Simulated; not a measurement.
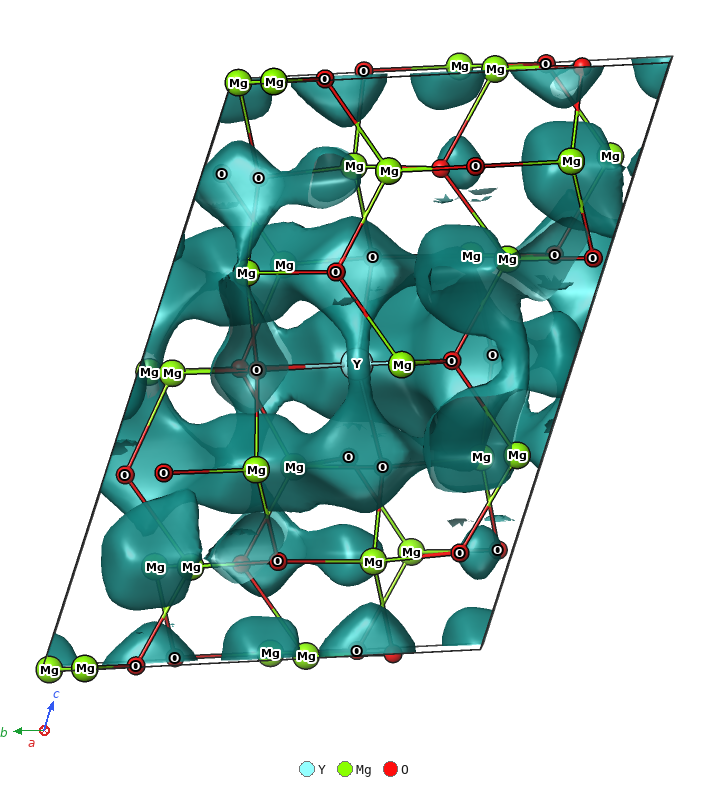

Y on a magnesium site in MgO (48-site supercell, charge +1 at the neutral defect's positions). Change of density from the neutral defect, for each electron removed, positive where density is lost: teal surfaces at +0.003, none at −0.003 1/Å³, in the supercell (defect at the centre) seen at an oblique angle (the regions close to the nuclei are left out). Cores are masked to 1.0 Å (Y), 0.9 Å (Mg) and 0.6 Å (O).

Host space group P6_3mc; k mesh 2×2×2, Gaussian smearing of 0.05 eV; spin-polarised; the charge is compensated by a uniform background, with no correction for the cell's size. The host cell comes from a database of computed structures, not from a measurement. Periodic copies of the defect are only 7.6 Å apart, so its states may overlap. The defect started at one place with small seeded moments; other sites and spin states weren't tried.

All numbers below come from DFT PBE, scalar-relativistic, plane waves, PAW.

The plotted fields are those of the smooth pseudo-waves, so they aren't physical inside the PAW spheres.

Does the defect hold the charge?

The map is the change of the whole density, so it holds the host's screening as well as the carrier: under 10 % of it stands above the even share that like atoms far from the site hold, and about 15 % lies on the five atoms within 2.2 Å of the site, out of 48. Shares are sums over atomic cells sized by the Bader volumes. Neither charge state keeps a moment in this calculation; in the one with an odd electron count both spins share partly filled bands, which isn't shown to be the ground state. The neutral cell has no gap at its Fermi level: its highest electrons sit in a partly filled band, so moments needn't be whole; PBE's narrow gaps, its spreading of carriers and the small cell can add to this.

Run times: 2.7 min (charged defect), 7.2 s (perfect supercell) and 3 min (neutral defect), on 4 threads of Intel(R) Xeon(R) Platinum 8375C CPU @ 2.90GHz (Ice Lake) (shared host).
